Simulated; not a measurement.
## Li₂PdO₂: single-point calculation

Li₂PdO₂ (Immm, 5 atoms in the cell), computed with DFT, r2SCAN, plane waves, PAW, no spin polarisation.

The structure derives from an entry of the Crystallography Open Database.

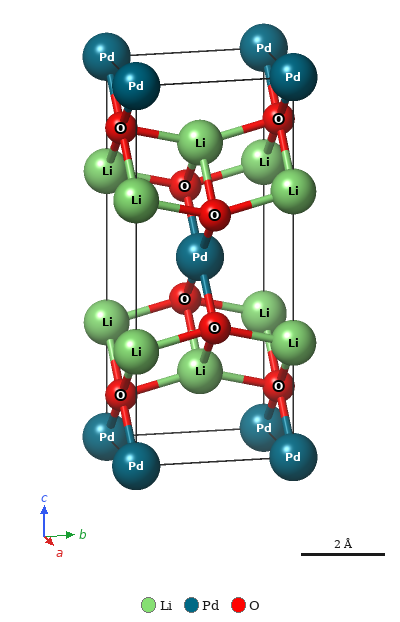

**Figure 1.** The input geometry (ball-and-stick view of the cell 2 times as large as that of the calculation, set on its symmetry axes, seen slightly off an axis).

Input file:
```yaml
crystal:
  lattice:
    - [-1.5292475344, 1.9504006624, 4.7217197964]
    - [1.5292475344, -1.9504006624, 4.7217197964]
    - [1.5292475344, 1.9504006624, -4.7217197964]
  atoms:
    - { symbol: Li, position: [0.3008361425, 0.3008361425, 0.0] }
    - { symbol: Li, position: [0.6991638575, 0.6991638575, 0.0] }
    - { symbol: Pd, position: [0.0, 0.0, 0.0] }
    - { symbol: O, position: [0.1484540826, 0.6484540826, 0.5] }
    - { symbol: O, position: [0.8515459174, 0.3515459174, 0.5] }
basis:
  ecutwfc: 420
kpoints:
  mp_grid: { grid: [12, 12, 12] }
hamiltonian:
  xc: r2scan
scf:
  occupations: { method: cold, width: 0.3 }
output:
  forces: true
  eigenvalues: true
  stress: true
```

Machine: 1 thread of an Arm (aarch64) CPU, shared host.

Launch command:
```bash
dft run input.yaml --threads 1 --pin off --max-ram 2560MiB --backend cpu --events-out ev --progress --plain --runs-dir out
```

What the program printed:
```
Warning: basis.ecutwfc = 420 eV is below the records' recommended 500 eV, and the density's cutoff is lower with it unless basis.ecutrho_ratio is high enough to keep the records' density cutoff: compare with a run at a higher cutoff
basis.fft_grid_basis auto: the FFT boxes are laid along the combinations [[1, 0, 1], [0, 1, 1], [0, 0, 1]] of the cell's own vectors, 3.901, 3.058 and 5.333 Å long. The dense box has 27×24×36 points. Along the cell's own vectors, as sized, it would have 36×36×36, 2.00 times as many. Of the 8 symmetry operations that the crystal satisfies within crystal.symmetry.tolerance (time reversal apart; of a slab, those that keep its plane) the dense box along the cell's own vectors carries 8, and the one as laid loses 6 of those. basis.fft_grid_basis: typed keeps the cell's own vectors: state it where this run's energies or levels are differenced outside the engine with another run's, or held beside a run that keeps those vectors.
Engine: dft, aarch64-unknown-linux-gnu
Pseudopotentials: kind: paw
Pseudopotential: Li, paw, valence charge 3, recommended cutoff 500 eV (meta_gga), Li.paw
Pseudopotential: Pd, paw, valence charge 18, recommended cutoff 500 eV (meta_gga), Pd.paw
Pseudopotential: O, paw, valence charge 6, recommended cutoff 500 eV (meta_gga), O.paw
Functional definition: r2SCAN
  parameter k0 = 0.174
  parameter k1 = 0.065
  parameter a1 = 4.9479
  exchange = r2scan_x(k0 = k0, k1 = k1, a1 = a1)
  correlation = r2scan_c
Crystal: 5 atoms, lattice volume = 56.333 Å³
Basis set: ecut = 420 eV, 1097 PW (Γ), FFT grids on a1+a3, a2+a3, a3, exchange–correlation on 108×96×144 points (64 copies of the dense FFT grid, shifted against one another)
Bands: 23, of which v1, the nominal top of the filled ones, is band 18 counted from 1 (17 counted from 0)
Symmetry: 8 space group operations
Space group: Immm (ITA 71), of the structure as read, at distance tolerance 3.8e-5 Å
k-points: 280 of 1728
Non-local potential: Li, projectors of the file, l = 0: 3, l = 1: 2, l = 2: 1
Non-local potential: Pd, projectors of the file, l = 0: 2, l = 1: 2, l = 2: 2, l = 3: 1
Non-local potential: O, projectors of the file, l = 0: 2, l = 1: 2, l = 2: 1
PAW form: soft (Blöchl's): semilocal exchange-correlation on the pseudo side does not see the compensation charge
PAW frozen core: Pd, regenerated for the run's functional (the file was generated under x = pbe(κ = 0.804, μ = 0.2195149727645171), c = pbe(β = 0.06672455060314922))
PAW frozen core: O, regenerated for the run's functional (the file was generated under x = pbe(κ = 0.804, μ = 0.2195149727645171), c = pbe(β = 0.06672455060314922))
PAW one-centre angular grid: Li, 302 points (default); XC on 327 of its mesh's 2665 points in the sphere
PAW one-centre angular grid: Pd, 590 points (default); XC on 160 Gauss nodes
PAW one-centre angular grid: O, 302 points (default); XC on 160 Gauss nodes
Initial density: superposition of atomic densities (neutral atoms: chi_scale 0, normalization atom), corrected by the library's trained network
Initial wavefunctions: pseudopotential atomic-orbital guess
Functional: x = r2scan, c = r2scan; τ floored in thin density (d = 2e-4 eV/Å³)
SCF iter   1: F=—  HF=-8535.235124 eV  |F-HF|=—  |Δ(HF+E_count)|=         —  Δρ=1.16e-2  dr2=5.58e-2  dr2_τ=1.82e-1  ethr=1.77e-3  ⟨swp⟩=5.2  Hψ=25903  notcnv=0
preconditioner: auto → none  [insulator: Δε(μ)=1.463 eV  Ē_g=12.264 eV  σ=0.300 eV  W_gap=1.00  n_scr=10 (ndim 8)  ℏωp=24.2 eV  f_vac=0.051  D(μ)=0.00/eV (n_scr^D=0)  ε∞_Penn≈4.9]
SCF iter   2: F=—  HF=-8535.340466 eV  |F-HF|=—  |Δ(HF+E_count)|=   1.05e-1  S|Δr|=   3.54e-4  Δρ=9.31e-3  dr2=3.83e-2  dr2_τ=7.04e-3  ethr=1.55e-4  ⟨swp⟩=2.0  Hψ=13403  notcnv=0  defer=36
SCF iter   3: F=—  HF=-8535.334532 eV  |F-HF|=—  |Δ(HF+E_count)|=   6.07e-3  S|Δr|=   4.21e-4  Δρ=4.28e-3  dr2=6.29e-3  dr2_τ=5.26e-4  ethr=1.06e-4  ⟨swp⟩=2.0  Hψ=8774  notcnv=0  defer=36
SCF iter   4: F=—  HF=-8535.334054 eV  |F-HF|=—  |Δ(HF+E_count)|=   4.53e-4  S|Δr|=   7.92e-5  Δρ=1.54e-3  dr2=6.70e-4  dr2_τ=1.02e-4  ethr=1.75e-5  ⟨swp⟩=2.1  Hψ=8711  notcnv=0  defer=36
SCF iter   5: F=—  HF=-8535.334068 eV  |F-HF|=—  |Δ(HF+E_count)|=   1.47e-5  S|Δr|=   6.45e-7  Δρ=3.61e-4  dr2=3.52e-5  dr2_τ=5.05e-6  ethr=1.86e-6  ⟨swp⟩=2.2  Hψ=9349  notcnv=0  defer=36
SCF iter   6: F=—  HF=-8535.334077 eV  |F-HF|=—  |Δ(HF+E_count)|=   8.25e-6  S|Δr|=   3.69e-6  Δρ=8.68e-5  dr2=1.54e-6  dr2_τ=3.34e-7  ethr=9.78e-8  ⟨swp⟩=2.8  Hψ=11016  notcnv=0  defer=36
SCF iter   7: F=-8535.334078 eV  HF=-8535.334078 eV  |F-HF|=1.15e-8  |Δ(HF+E_count)|=   1.12e-6  S|Δr|=   5.08e-7  Δρ=1.40e-5  dr2=6.60e-8  dr2_τ=7.97e-9  ethr=2.78e-10  ⟨swp⟩=3.7  Hψ=28090  notcnv=0
Mixer restart at iter 7: flushing history
SCF iter   8: F=—  HF=-8535.334662 eV  |F-HF|=—  |Δ(HF+E_count)|=         —  Δρ=5.20e-6  dr2=1.35e-8  dr2_τ=8.37e-10  ethr=1.83e-10  ⟨swp⟩=2.2  Hψ=8591  notcnv=0
SCF iter   9: F=-8535.334662 eV  HF=-8535.334662 eV  |F-HF|=2.95e-8  |Δ(HF+E_count)|=   5.22e-9  S|Δr|=  4.96e-10  Δρ=6.70e-6  dr2=3.25e-8  dr2_τ=2.23e-9  ethr=3.76e-11  ⟨swp⟩=4.0  Hψ=18535  notcnv=0
SCF 1 converged in 9 iterations: F = -8535.334662 eV  dr2 = 3.25e-8
  greatest PAW one-centre occupation: 1.003 electrons in one spin orbital (limit 2), on the Pd atom at site 2 (counted from 0), in its partial waves of l = 0
SCF converged after 9 iterations
Stability not checked: this state was not tested for a lower state beside it, because cold or Methfessel-Paxton smearing, or corrected tetrahedra, fill the levels in a way that the test cannot read (fill_not_monotonic; see scf.lower_state_search)
Free energy (F): -8535.334662 eV
F+E_penalty+E_count: -8535.334663 eV  (lagrangian_ev)
Harris-Foulkes:  -8535.334662 eV  (|F-HF|=2.95e-8)
Internal energy: -8535.334662 eV  (E = F + TS)
E sigma→0 (E₀):  -8535.334662 eV
Entropy (-TS):   0.000000 eV (0.000 meV/atom)
Fermi energy:    7.785972 eV
Smearing:        width narrowed from 0.3000 eV (input) to 0.2140 eV after iteration 7, whose occupations did not sum to the number of electrons (Fermi level in a gap)
Step filling:    the computed levels leave a gap of 1.4967 eV = 7.0 smearing widths at the electron count; against every level under it full and every level over it empty, smearing changes F+E_penalty+E_count by -7.96e-9 meV and its σ→0 estimate by -4.13e-6 meV
--- Per-component energies (eV) ---
  E_band       = -543.877165
  E_kinetic    = 907.000783
  E_local      = -3881.907030  (includes V_loc(G=0)·N_el)
  E_nonlocal   = 246.655910
  E_hartree    = 1537.806003
  E_xc         = -327.274978
  E_vxc        = -472.912190  (∫ρ·V_xc dr)
  E_paw        = -4134.340100  (= ΣΔE_a)
  E_vpaw       = -451.052020  (= ΣTr[D̂ρ^β])
  E_aug_tail   = 0.004983  (compensation charges beyond the density's cutoff)
  E_vtau       = 32.732018  (kinetic-family band-sum trace: ∫τ·v_τ [+ j·A + Jᵃ·Aᵃ] dr)
  E_ewald      = -2882.764265
  E_core_change = -0.515968  (= ΣΔE_core)
  E_smearing   = 0.000000  (= −TS)
  E_closure    = 0.000000  (closes the sum)
  E_count      = -0.000001  (occupations off the electron count; not in F)
  Σ components = -8535.334662   (vs F -8535.334662, Δ=0.00e0)
--- Forces (eV/Å), atoms counted from 1 ---
  atom   1  Li     0.00000000     0.00000000    -0.07793651
  atom   2  Li     0.00000000     0.00000000     0.07793651
  atom   3  Pd     0.00000000     0.00000000    -0.00000000
  atom   4  O      0.00000000     0.00000000    -0.10740121
  atom   5  O      0.00000000     0.00000000     0.10740121
  max |Σ_I F_I| component: 1.39e-17 eV/Å
--- Stress (GPa, compression-positive) ---
       -8.861531       0.000000       0.000000
        0.000000      -6.619488       0.000000
        0.000000       0.000000      -7.754692
  P = ⅓ Tr σ = -7.7452 GPa (-77.452 kbar)
--- Band table (eV; the first three rows and the last of 280) ---
  k-point 0: bands = ["-79.4573", "-44.5785", "-44.5535", "-43.8343", "-38.7224", "-38.6621", "-12.0616", "-11.2140", "0.9967", "1.6180", "2.4415", "4.2258", "4.5456", "4.8264", "4.9276", "5.5794", "5.6924", "6.5098", "9.0905", "10.2815", "13.3804", "17.7000", "17.7791"]
  k-point 1: bands = ["-79.4569", "-44.5777", "-44.5588", "-43.8341", "-38.7198", "-38.6636", "-12.0206", "-11.2380", "1.1065", "1.6526", "2.5003", "3.9697", "4.2490", "4.8236", "4.9027", "5.7263", "5.8665", "6.4712", "9.0582", "10.4861", "13.6570", "16.6778", "18.6064"]
  k-point 2: bands = ["-79.4561", "-44.5755", "-44.5733", "-43.8335", "-38.7128", "-38.6676", "-11.9068", "-11.3031", "1.4188", "1.7483", "2.6859", "3.4920", "3.5447", "4.5377", "5.2241", "6.0068", "6.0833", "6.3419", "9.0195", "10.9034", "14.3640", "15.9818", "18.3755"]
  k-point 279: bands = ["-79.4573", "-44.5788", "-44.5535", "-43.8344", "-38.7218", "-38.6623", "-11.7921", "-11.5226", "1.6176", "1.8277", "3.0541", "3.2868", "3.9821", "4.3038", "4.6148", "5.2827", "5.5816", "6.8810", "9.5240", "11.6623", "13.1029", "18.0597", "18.9327"]
```

Key numbers:

```tsv
quantity	value
outcome	converged
space group (tolerance 0.01 Å)	Immm (71)
electrons treated	36
free energy	−8535.3347 eV
Fermi energy	7.786 eV
gap on the k-point mesh	1.50 eV
pressure	−7.75 GPa
largest force (length of the vector)	0.107 eV/Å
wall time	35 s
peak memory	0.61 GiB
```

Remarks:

Settings chosen away from the usual ones: scf.occupations.method set to cold (from gaussian); scf.occupations.width set to 0.3 (from 0.02); hamiltonian.xc set to r2scan (from pbe). These settings are looser than, or depart from, a standard set-up, so the numbers are not reference values for this system. The program warns: the cutoff is below the recommended one.
